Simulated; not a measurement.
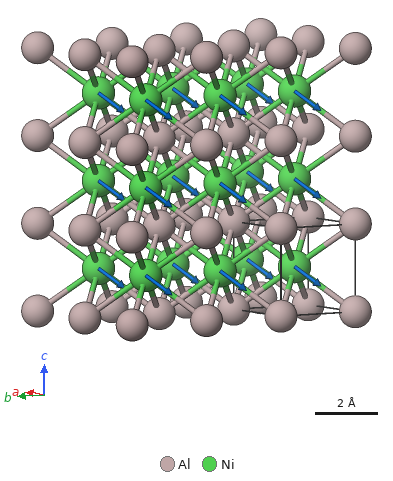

Solid AlNi (Pm-3m): the whole Ni sublattice is shifted rigidly, towards the nearest copy of atom 1 (Al) at 2.479 Å, all else fixed. The picture shows the reference cell. The blue arrows give the direction of positive displacement. A ball-and-stick model of the cell of the calculation, repeated 2 × 3 × 3 with one cell outlined, seen from a free direction.

All numbers below come from DFT PBEsol, scalar-relativistic, plane waves, PAW. Settings: plane-wave cutoff 420 eV; k-point mesh 20 × 20 × 20; occupations gaussian; smearing width 0.15 eV; no spin polarisation. Energies (free energies at the smearing named) are counted from the relaxed crystal.

```
CELL_PARAMETERS angstrom
2.86217 0.00000 0.00000
0.00000 2.86217 0.00000
0.00000 0.00000 2.86217
ATOMIC_POSITIONS crystal
Al 0.00000 0.00000 0.00000
Ni 0.50000 0.50000 0.50000
```

Question: Predict the energy profile (the displacement: −0.5000, −0.3750, −0.2500, −0.1250, 0.0000, 0.0625, 0.1250, 0.1875, 0.2500, 0.3125, 0.3750, 0.4375, 0.5000 Å).

Answer:
| displacement (Å) | ΔE (meV/cell) |
| --- | --- |
| −0.5000 | 1018 |
| −0.3750 | 510 |
| −0.2500 | 208 |
| −0.1250 | 49 |
| 0.0000 | 0 |
| 0.0625 | 12 |
| 0.1250 | 49 |
| 0.1875 | 114 |
| 0.2500 | 208 |
| 0.3125 | 338 |
| 0.3750 | 510 |
| 0.4375 | 733 |
| 0.5000 | 1018 |

Points that are alike by symmetry were computed once.

Of the computed points the lowest is at the displacement 0.00 Å, 0 meV/cell. At the ends of the scan the energy is 1018 meV/cell (−0.50 Å) and 1018 meV/cell (0.50 Å). The curvature at zero is about 6.3 eV/Å² per cell. The well is symmetric. At the highest point the shortest interatomic distance is 1.98 Å, against 2.48 Å in the reference. The distortion takes the space group from Pm-3m to R3m.

The computed profile (hollow markers are points alike by symmetry):

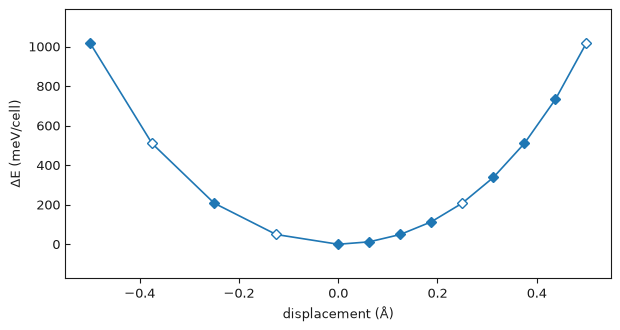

Limits of the set-up: an element that often carries a moment was run without spin polarisation.

Cost: 9 of the runs behind this (PBEsol single point; inputs of 2 atoms) took 2.8 to 51 s of wall time each (median 44 s), on 1 to 2 threads of Arm Neoverse V2 or Intel Xeon at 2.5 GHz (Skylake/Cascade Lake). Launch command of the longest: `dft run input.yaml --threads 1 --pin off --max-ram 2560MiB --backend cpu --events-out ev --progress --plain --runs-dir out`. The hosts were shared with other jobs. The program was a development build.
